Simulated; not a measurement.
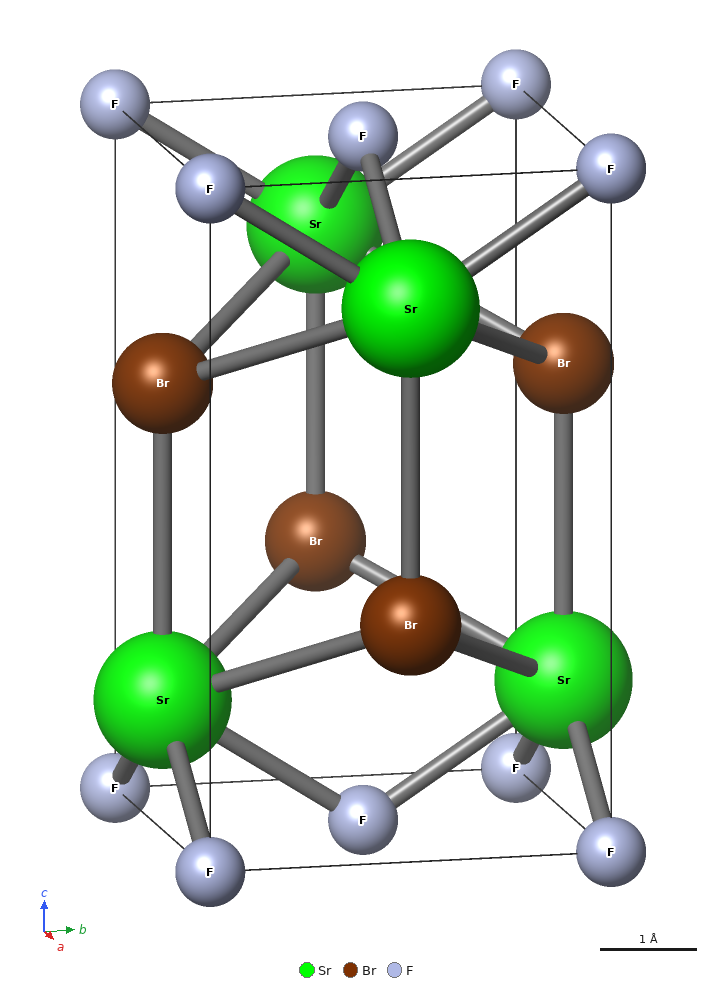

The crystal in a ball-and-stick representation, seen slightly off an axis. The parallelepiped is the conventional unit cell.

Question: What is the chemical formula?

Answer: SrBrF. The cell holds 2 Sr, 2 Br, 2 F, counting shared atoms by their share.

Question: Which of the Bravais lattices applies?

Answer: Primitive tetragonal.

Question: What space-group symmetry does the structure have?

Answer: P4/nmm (No. 129), with Sr on 2c, Br on 2c and F on 2a.

Question: Which known structure type is this?

Answer: PbFCl type.

Question: How do the bonded atoms link up through the crystal?

Answer: The bonds build a three-dimensional framework.

The model was built from a structure listed in the Materials Project. The cell was then strained or its atoms displaced on purpose. It was the input of a calculation with the program.

Timing: the PBE single point behind this (6 atoms in its input) needed 6.3 s (wall time) on one thread (processor not recorded). Command: `dft run input.yaml --threads 1 --pin off --max-ram 1331MiB --backend cpu --events-out ev --progress --plain --runs-dir out`. The program was a development build.
